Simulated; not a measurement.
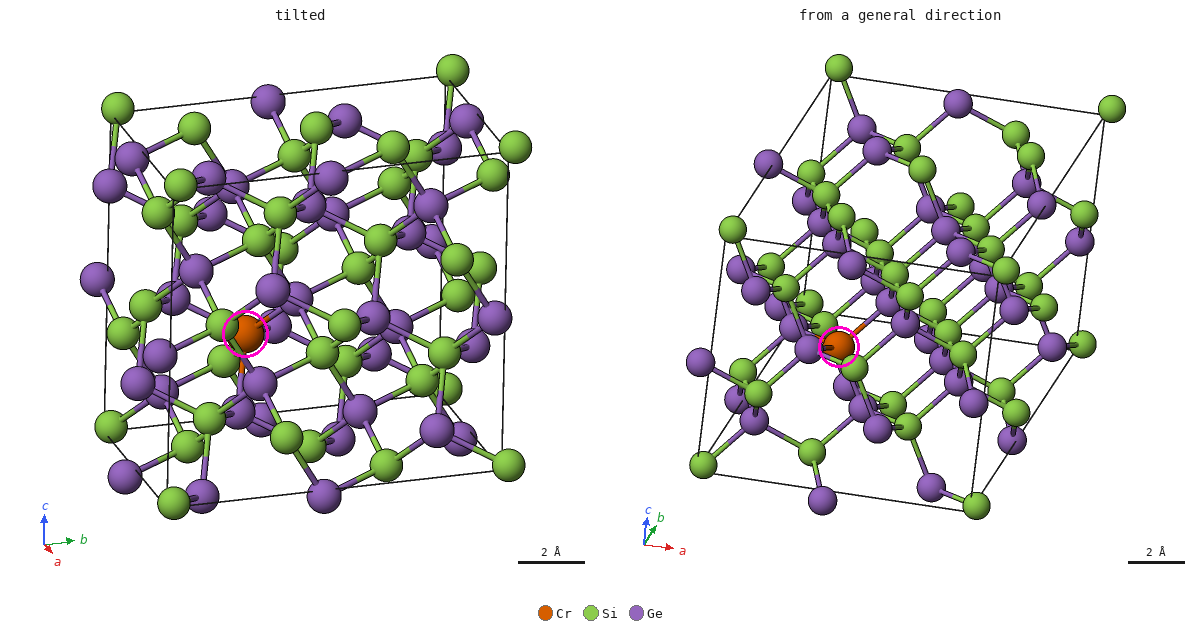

We look at a ball-and-stick model of the crystal slightly off an axis and from a general direction. The lines enclose the supercell; boundary atoms appear with their images. The host is SiGe, in a cell of 48 sites, and the cell is neutral. A ring marks the defect's site.

Q: What defect is present?

A: Chromium on a silicon site (a substitutional impurity). It is bonded to four Ge in a tetrahedral arrangement at about 2.4 Å.

Level of theory and settings: DFT PBE, scalar-relativistic, plane waves, PAW, a cutoff energy of 420 eV, k-point mesh 2×2×2, Gaussian smearing of 0.02 eV, collinear spins.

Q: Does the defective cell carry a moment?

A: Yes, a net moment of 2.0 μB per cell in this solution.

The atoms were relaxed in the host's cell with the program, DFT PBE, scalar-relativistic, plane waves, PAW.

Timing: a run of the PBE relaxation behind this (48 atoms in its input) took 6.6 min on 4 threads of Arm Neoverse V1, with a peak memory of 4.8 GiB. The machine was shared, and the program was a development build.
